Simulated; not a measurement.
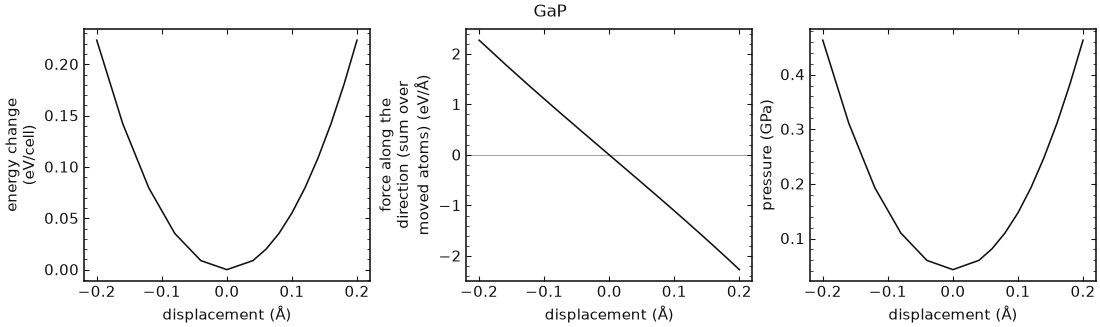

The plot gives the computed energy change, force along the direction (sum over moved atoms) and pressure against displacement for GaP, space group F-43m (No. 216).

Structure:
```xyz
8
Lattice="5.4505 0.0000 0.0000 0.0000 -5.4505 0.0000 0.0000 0.0000 -5.4505" Properties=species:S:1:pos:R:3 pbc="T T T"
Ga    0.0000   -2.7252   -2.7252
Ga    2.7252    0.0000   -2.7252
Ga    2.7252   -2.7252    0.0000
Ga    0.0000    0.0000    0.0000
P     4.0879   -4.0879   -4.0879
P     1.3626   -1.3626   -4.0879
P     1.3626   -4.0879   -1.3626
P     4.0879   -1.3626   -1.3626
```

Calculation: one atom of a crystal moved along a line, all else fixed, by plane-wave density functional theory with PAW datasets, free energies less that of the undisturbed cell, pressure positive in compression; scalar-relativistic. Level: r2SCAN, no spin polarisation.

- wave cutoff: 500 eV
- k mesh: 6×6×6
- occupations: Gaussian
- smearing width: 0.05 eV
- k shift: (0, 0, 0) (mesh steps)
- start: as given
- moved atom: 1
- direction: (0.7071, −0.7071, 0) (Cartesian unit vector)

The points at displacement −0.16, −0.08, 0.04, 0.12 and 0.2 follow from computed ones by symmetry.

Does the undistorted structure sit at the bottom of the curve?

Answer. Yes: the energy rises on both sides of the starting structure, which is therefore a minimum along this path.

How does the force along the direction (sum over moved atoms) vary with displacement?

Answer. It falls from 2.27 eV/Å at displacement −0.20 Å to −2.27 eV/Å at 0.20 Å, and changes sign near 0.00 Å.

Note: reference crystal is not relaxed.

Run times: 10 of the runs behind this (r2SCAN single point; inputs of 8 atoms) took 16 to 38 s of wall time each (median 29 s), on 2 threads of Arm Neoverse V2 or virtual AMD Turin (Zen 5). Launch command: `dft run input.yaml --threads 2 --pin off --max-ram 5120MiB --backend cpu --events-out ev --progress --plain --runs-dir out`. The hosts were shared, and the program was a development build.
